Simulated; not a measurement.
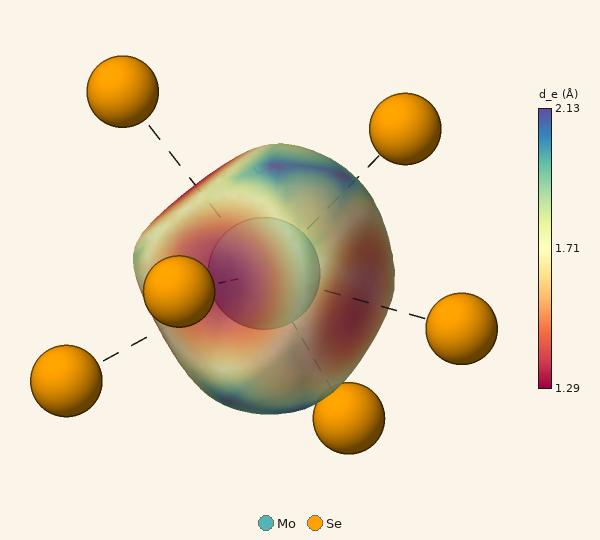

Hirshfeld surface computed for one Mo atom in MoSe2 in space group P6_3/mmc, coloured by d_e. Dashed lines lead to the closest neighbours outside.

The surface is where the fragment's share of the procrystal density (the sum of the densities of spherically averaged neutral Hartree-Fock atoms) equals one half. d_i and d_e are the distances from the surface to the nearest nucleus inside and outside. From Rb on the atoms have core potentials, so only their outer electrons count.

Source of the atomic positions: the geometry relaxed with the program, DFT PBE+D3(BJ), scalar-relativistic, plane waves, PAW.

```yaml
crystal:
  lattice:
    - [3.27620, 0.00000, 0.00000]
    - [-1.63810, 2.83727, 0.00000]
    - [0.00000, 0.00000, 12.73177]
  atoms:
    - { symbol: Mo, position: [0.33333, 0.66667, 0.25000] }
    - { symbol: Mo, position: [0.66667, 0.33333, 0.75000] }
    - { symbol: Se, position: [0.33333, 0.66667, 0.61848] }
    - { symbol: Se, position: [0.66667, 0.33333, 0.11848] }
    - { symbol: Se, position: [0.33333, 0.66667, 0.88152] }
    - { symbol: Se, position: [0.66667, 0.33333, 0.38152] }
```

Q: What is the shortest distance from the fragment to an atom outside it?

A: Mo–Se, 2.53 Å.

Q: How is the surface shared among contacts (nearest atom inside ··· nearest atom outside)?

A: Mo···Se 87 %, Mo···Mo 13 %. The surface faces 12 neighbours with more than 2 % of its area each: 6 Mo + 6 Se.

Q: Give the size and shape of the surface.

A: It encloses about 11.5 Å³, has an area of about 25 Å² and a globularity of 0.97 (1 for a sphere).

A run of the PBE+D3(BJ) cell relaxation behind this (6 atoms in its input) took 18 s of wall time on 2 threads of Intel Xeon 6975P-C (Granite Rapids), with a peak memory of 0.58 GiB. Command: `dft run input.yaml --threads 2 --pin off --max-ram 5120MiB --backend cpu --events-out ev --progress --plain --runs-dir out`. The host was shared with other jobs. The program was a development build.
